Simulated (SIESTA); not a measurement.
**Energy of Ti$_{3}$Nb along an even scaling of the cell**

System: Ti$_{3}$Nb (I4/mmm, 4 atoms in the cell).
Method: Kohn-Sham DFT of a periodic cell, PBEsol, PseudoDojo 0.4 standard, converted to PSML, no spin polarisation (SIESTA 5.4.2).

The 7 runs differ only in the geometry, by an even scaling of the cell at fixed fractional positions. The structure derives from a Materials Project entry.

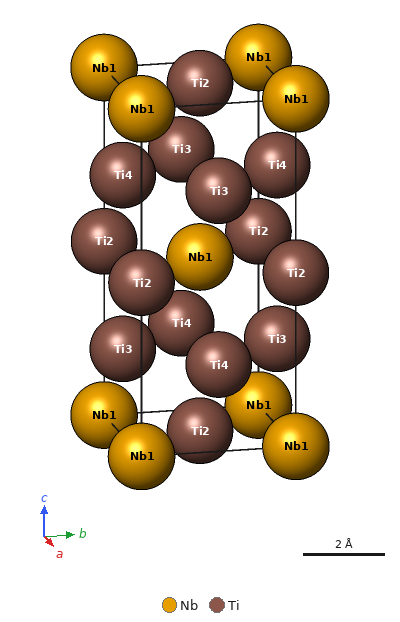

Figure 1. The structure of run 4 (spheres-only view of the cell 2 times as large as that of the calculation, set on its symmetry axes, seen slightly off an axis; atoms are numbered from 1 in the order of the input). An atom can appear more than once, as a periodic image.

### Input of run 4
```
SystemName                      Ti3Nb
SystemLabel                     Ti3Nb
NumberOfSpecies                 2
NumberOfAtoms                   4
%block ChemicalSpeciesLabel
  1  41 Nb
  2  22 Ti
%endblock ChemicalSpeciesLabel

LatticeConstant                 1.0 Ang
%block LatticeVectors
    -1.9775710000     1.9775710000     4.4915120000
     1.9775710000    -1.9775710000     4.4915120000
     1.9775710000     1.9775710000    -4.4915120000
%endblock LatticeVectors
AtomicCoordinatesFormat         Fractional
%block AtomicCoordinatesAndAtomicSpecies
     0.0000000000     0.0000000000     0.0000000000  1  Nb
     0.5000000000     0.5000000000     0.0000000000  2  Ti
     0.2500000000     0.7500000000     0.5000000000  2  Ti
     0.7500000000     0.2500000000     0.5000000000  2  Ti
%endblock AtomicCoordinatesAndAtomicSpecies

%block kgrid.MonkhorstPack
    9   0   0  0.0
    0   9   0  0.0
    0   0   9  0.0
%endblock kgrid.MonkhorstPack
XC.Functional                   GGA
XC.Authors                      PBEsol
PAO.BasisSize                   DZP
PAO.EnergyShift                 0.003 Ry
Mesh.Cutoff                     800 Ry
OccupationFunction              FD
ElectronicTemperature           0.05 eV
MaxSCFIterations                120
SCF.MustConverge                false
SCF.Mixer.Method                Pulay
SCF.Mixer.Weight                0.25
SCF.Mixer.History               8
SCF.DM.Tolerance                5.0e-05
SCF.H.Tolerance                 1.0e-03 eV
WriteForces                     true
Charge.Mulliken                 end
%block PAO.Basis
  Nb 5
  n=4 0 2
    3.366 0.000
  n=5 0 2
    9.113 0.000
  n=4 1 2
    3.905 0.000
  n=5 1 1
    9.113
  n=4 2 2
    7.312 0.000
  Ti 5
  n=3 0 2
    3.151 0.000
  n=4 0 2
    8.703 0.000
  n=3 1 2
    3.568 0.000
  n=4 1 1
    8.703
  n=3 2 2
    6.267 0.000
%endblock PAO.Basis
```

Command:
```bash
siesta < Ti3Nb.fdf > Ti3Nb.out 2>&1
```

Lattice vectors (Å) and fractional positions of run 4:
```
  -1.977571    1.977571    4.491512
   1.977571   -1.977571    4.491512
   1.977571    1.977571   -4.491512
Nb  0.000000  0.000000  0.000000
Ti  0.500000  0.500000  0.000000
Ti  0.250000  0.750000  0.500000
Ti  0.750000  0.250000  0.500000
```

Run 5 differs from it as follows:
```diff
-    -1.9775710000     1.9775710000     4.4915120000
-     1.9775710000    -1.9775710000     4.4915120000
-     1.9775710000     1.9775710000    -4.4915120000
+    -1.9906678784     1.9906678784     4.5212579795
+     1.9906678784    -1.9906678784     4.5212579795
+     1.9906678784     1.9906678784    -4.5212579795
```

### Results, with one run withheld

```tsv
run	volume per atom (Å³)	free energy per atom, from the lowest run given (meV)	pressure (GPa)
1	16.511	4.96	3.80
2	16.863	0.00	0.77
3	17.214	1.34	−1.92
4	17.565	8.24	−4.33
5	17.917	?	?
6	18.268	37.25	−8.70
7	18.619	58.32	−10.48
```

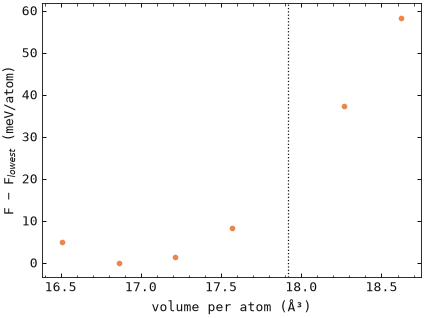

Figure 2. Free energy per atom of the runs given; the dotted line marks run 5.

Estimate the energy of run 5 from the others.

A cubic polynomial in V^(−2/3) (the Birch–Murnaghan form), fitted to the 6 runs given, misses them by at most 0.03 meV per atom. With x = V^(−2/3) − 0.14847 Å⁻², it reads F = 6.0918 − 4203.3 x + 7.0214e+05 x² − 1.0126e+06 x³ (meV per atom). At run 5 it gives 20.42 meV per atom, and the run itself gives 20.29. The slope of the fit gives a pressure −dF/dV of −6.64 GPa there, and the run prints −6.64 GPa. The fit has its minimum at 16.961 Å³ per atom, where V d²F/dV² gives 134 GPa. Cell shape and fractional positions are held, so this is the stiffness under even scaling; the relaxed bulk modulus wasn't computed.

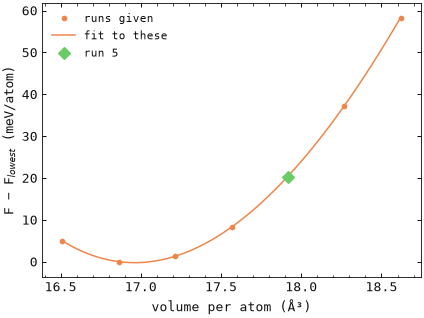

Figure 3. The fit and the withheld run.

### Some lines of the output (run 5)
```
[...]
outcell: Cell volume (Ang**3)        :     71.6666
stepf: Fermi-Dirac step function
siesta: Etot    =     -6528.410869
siesta: FreeEng =     -6528.458483
        iscf     Eharris(eV)        E_KS(eV)     FreeEng(eV)     dDmax    Ef(eV) dHmax(eV)
siesta: E_KS(eV) =            -6533.6676
siesta: E_KS - E_eggbox =     -6533.6676
siesta: Etot    =     -6533.667640
siesta: FreeEng =     -6533.724297
siesta:         Fermi =      -6.794512
siesta: Cell volume =         71.666616 Ang**3
    Orbital volume contribution        =           6.370156 eV
```

Notes: Points of doubt noted for this run: mulliken charges of long orbitals. With a small basis of atomic orbitals these values can differ much from converged plane-wave results.

Time and hardware: 7 timed runs behind this (PBEsol single point; inputs of 4 atoms) needed 3.1 to 4.3 min of wall time each (median 3.4 min), on one thread of Intel Xeon Platinum 8488C (Sapphire Rapids). The hosts were shared, so the times are rough.
